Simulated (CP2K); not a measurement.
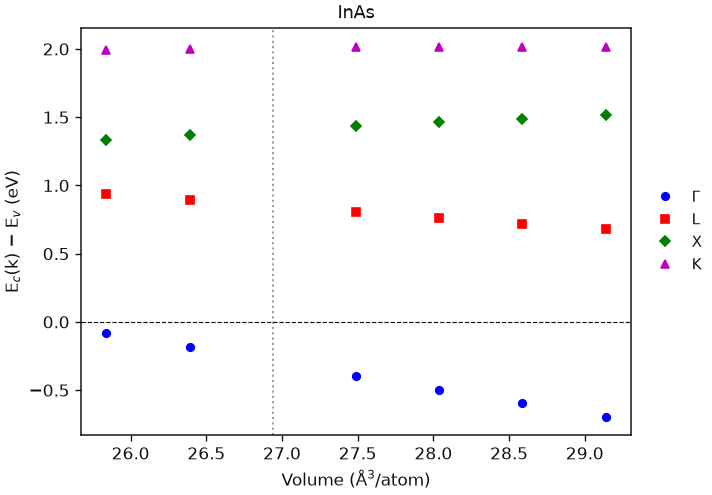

Lowest conduction level at each named k point, counted from the valence-band top at Γ. A negative value at Γ means that the s-like level, then filled, lies under the p-like triplet: the bands are inverted and there is no gap. One run is left out (dotted line).

System: zincblende InAs, space group F-43m, 2 atoms in the primitive cell. The cell is scaled uniformly. CP2K; LDA, GTH_POTENTIALS In GTH-PADE-q13, As GTH-PADE-q5; TZVP-MOLOPT-PBE-GTH basis, no spin polarisation, no spin-orbit coupling, 8×8×8 k mesh, Fermi-Dirac smearing of 0.01 eV.

| volume | Γ (eV) | L (eV) | X (eV) | K (eV) |
| --- | --- | --- | --- | --- |
| 25.84 Å³/atom | −0.08 | 0.94 | 1.33 | 1.99 |
| 26.39 Å³/atom | −0.19 | 0.89 | 1.37 | 2.00 |
| 27.49 Å³/atom | −0.40 | 0.80 | 1.43 | 2.01 |
| 28.04 Å³/atom | −0.50 | 0.76 | 1.46 | 2.02 |
| 28.59 Å³/atom | −0.60 | 0.72 | 1.49 | 2.02 |
| 29.14 Å³/atom | −0.69 | 0.68 | 1.52 | 2.02 |

Fill in the row for 26.94 Å³/atom.

Fits through the other points against the logarithm of the volume give −0.29 eV at Γ, 0.85 eV at L, 1.40 eV at X and 2.00 eV at K (straight lines). The run itself gives −0.29, 0.85, 1.40 and 2.01 eV, within 0.01 eV of the estimates.

Which of these conduction levels is lowest, and does that change?

The lowest is the one at Γ, over the whole range.

The basis of atomic orbitals isn't converged, which shifts gaps and empty levels. Spin-orbit coupling is left out, which matters for In and As. Measured InAs has a positive gap at its own volume; this functional understates it.

Cost: 7 timed runs behind this (LDA single point; inputs of 2 atoms) took 25 to 34 s of wall time each (median 27 s), on 2 threads of Intel Xeon Platinum 8488C (Sapphire Rapids). Launch command: `OMP_NUM_THREADS=2 cp2k.psmp -i inas_eos.inp -o inas_eos.out`. The hosts were shared with other jobs.
